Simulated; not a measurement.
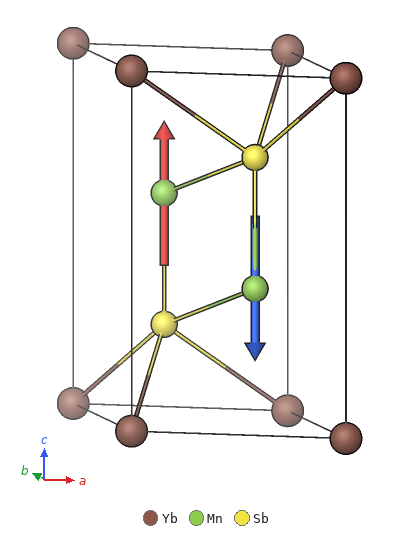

The image is a ball-and-stick drawing of a crystal, viewed slightly off an axis. The parallelepiped is the simulation cell. Arrows are the site magnetic moments above 0.25 μB; longer means larger, and red and blue are up and down (without spin-orbit coupling the axis itself is arbitrary).

This is the state reached for YbMn2Sb2. Level of theory: DFT PBE, scalar-relativistic, plane waves, PAW. Settings were a basis cut at 420 eV, k-points on an 8×8×4 grid, Gaussian smearing of 0.05 eV, collinear spins.

**What is the magnetic arrangement?**

Antiferromagnetic (within this cell). Site moments: 1 Mn +3.8 μB and 1 Mn −3.8 μB. The net spin moment of the whole cell is 0.0 μB.

Origin of the cell: a structure as deposited in the Crystallography Open Database. It was relaxed at fixed volume with DFT PBE, scalar-relativistic, plane waves, PAW.

The PBE fixed-volume relaxation behind this (5 atoms in its input) took 98 s of wall time on 4 threads of Arm Neoverse V1, with a peak memory of 0.77 GiB. The host was shared, so the time is rough. The program was a development build.
